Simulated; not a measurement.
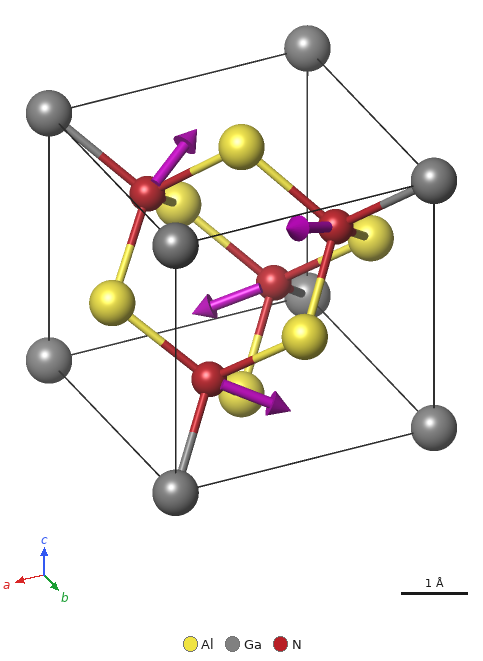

One vibrational mode of solid Al3GaN4 at the zone centre. The purple arrows give the relative displacements of the atoms. Style: ball-and-stick. Shown: the cell of the calculation, from a free direction.

All numbers below come from an electronic-structure code, DFT r2SCAN, scalar-relativistic, plane waves, PAW.

Input
```yaml
crystal:
  lattice:
    - [4.4012372935, 0.0, 0.0]
    - [0.0, 4.4012372935, 0.0]
    - [0.0, 0.0, 4.4012372935]
  atoms:
    - { symbol: Al, position: [0.5, 0.5, 0.0] }
    - { symbol: Al, position: [0.5, 0.0, 0.5] }
    - { symbol: Al, position: [0.0, 0.5, 0.5] }
    - { symbol: Ga, position: [0.0, 0.0, 0.0] }
    - { symbol: "N", position: [0.7444581597, 0.7444581597, 0.2555418403] }
    - { symbol: "N", position: [0.7444581597, 0.2555418403, 0.7444581597] }
    - { symbol: "N", position: [0.2555418403, 0.7444581597, 0.7444581597] }
    - { symbol: "N", position: [0.2555418403, 0.2555418403, 0.2555418403] }
basis:
  ecutwfc: 500
kpoints:
  mp_grid: { grid: [6, 6, 6] }
hamiltonian:
  xc: r2scan
scf:
  occupations: { method: gaussian, width: 0.05 }
output:
  eigenvalues: true
phonons:
  method: fd
  supercell: [1, 1, 1]
  amplitude: 0.02
  eigenvectors: true
  dielectric: false
```

Command:
```bash
dft run input.yaml --threads 2 --pin off --max-ram 5120MiB --backend cpu --events-out ev --progress --plain --runs-dir out
```

Frequencies are those without the non-analytic (LO–TO) term.

Question: Describe the mode and give its frequency.

Answer: This is the E mode (doubly degenerate; one member of the set is drawn) at 724 cm⁻¹, the highest optical level, Raman-active by symmetry. The Al and Ga atoms stay at rest; atoms of one kind move against one another, with no net shift of their sublattice; it stretches the shortest Al–N bonds (1.89 Å).

Time and hardware: a run of the r2SCAN phonon calculation behind this took 2.3 min of wall time on 2 threads of Intel Xeon Platinum 8259CL (Skylake/Cascade Lake), with a peak memory of 1.1 GiB. The host was shared with other jobs. The program was a development build.
